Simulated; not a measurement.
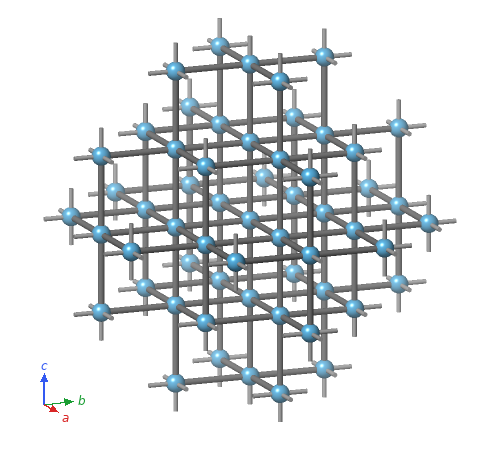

A cut-out of a periodic net derived from a crystal structure. Nodes are coloured by topological kind. Short stubs are edges that leave the cut-out.

What net is this?

A uninodal 6-connected, three-periodic net. It is the pcu net, known from NaCl, ReO3 and the B-X framework of perovskite.

Give point symbol and coordination sequence.

4^12.6^3, sequence 6, 18, 38, 66, 102, 146.

Where the net comes from. System RbBr (space group Fm-3m, No. 225); source of the atomic positions: coordinates from a relaxation with DFT, r2SCAN+rVV10, plane waves, PAW. Bonds are taken as Br–Rb below 3.8 Å. The graph is simplified in the usual way: terminal and isolated atoms are pruned, two-connected atoms become edges. Rb and Br are 6-connected nodes.

The r2SCAN+rVV10 relaxation behind this (2 atoms in its input) needed 6.3 s (wall time) on 2 threads of AMD EPYC 7R13 (Zen 3), with a peak memory of 0.75 GiB. The host was shared, so the time is rough. The program was a development build.
